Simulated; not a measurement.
System: Ta₂C (space group P-3m1).

Computed with an electronic-structure code: all-electron LAPW DFT, no spin polarisation; energies at scaled volumes of the given cell, shape and fractions fixed, counted from the fit's minimum, third-order Birch-Murnaghan fit. All runs: no spin polarisation.

k mesh 10×10×6; occupations Fermi–Dirac; smearing width 0.05 eV; potentials all electron LAPW, scalar relativistic.

What does the calculation give for the pressure against volume, with one curve for each functional? The cases: PBEsol; PBE.

The fitted equilibrium volumes, smallest first, are PBEsol 13.620, PBE 13.973 Å³/atom. The fitted bulk moduli, smallest first, are PBE 271.5, PBEsol 288.0 GPa. For PBEsol, the pressure falls from 16.17 GPa at volume 12.95 Å³/atom to −17.35 GPa at 14.60 Å³/atom, and changes sign near 13.62 Å³/atom. For PBE, the pressure falls from 24.21 GPa at volume 12.95 Å³/atom to −10.89 GPa at 14.60 Å³/atom, and changes sign near 13.98 Å³/atom.

PBEsol:
| volume (Å³/atom) | pressure (GPa) |
| --- | --- |
| 12.95 | 16.17 |
| 13.22 | 9.05 |
| 13.50 | 2.62 |
| 13.77 | −3.17 |
| 14.05 | −8.40 |
| 14.33 | −13.11 |
| 14.60 | −17.35 |

PBE:
| volume (Å³/atom) | pressure (GPa) |
| --- | --- |
| 12.95 | 24.21 |
| 13.22 | 16.78 |
| 13.50 | 10.08 |
| 13.77 | 4.01 |
| 14.05 | −1.47 |
| 14.33 | −6.42 |
| 14.60 | −10.89 |

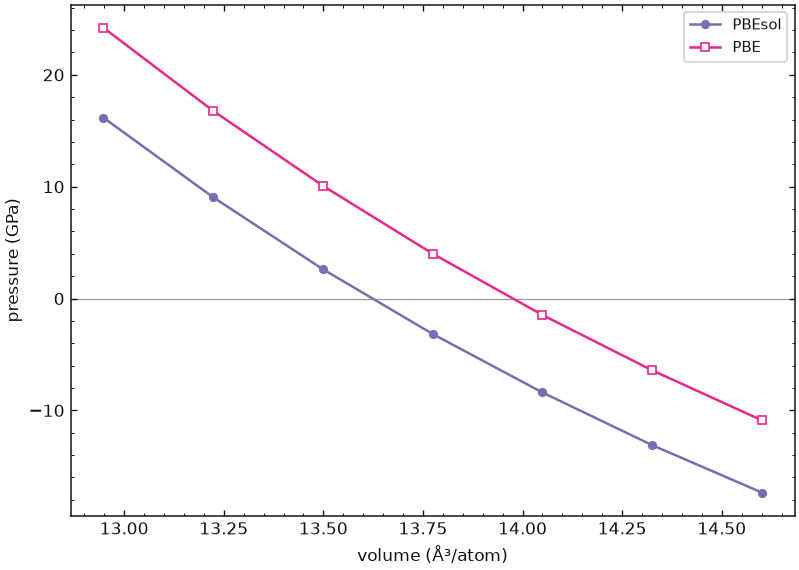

Caveats: the atomic fractions, and in a volume scan the shape, are frozen while scaling, which makes layered, chain and framework solids too stiff.

Wall-clock times with 3 atoms in the input: PBE equation of state, 74 s on 2 threads of AMD EPYC 9R45 (Zen 5); PBEsol equation of state, 4.5 min on 2 threads of Arm Neoverse V1. Each time covers all that its run computed. The hosts were shared, and the program was a development build.
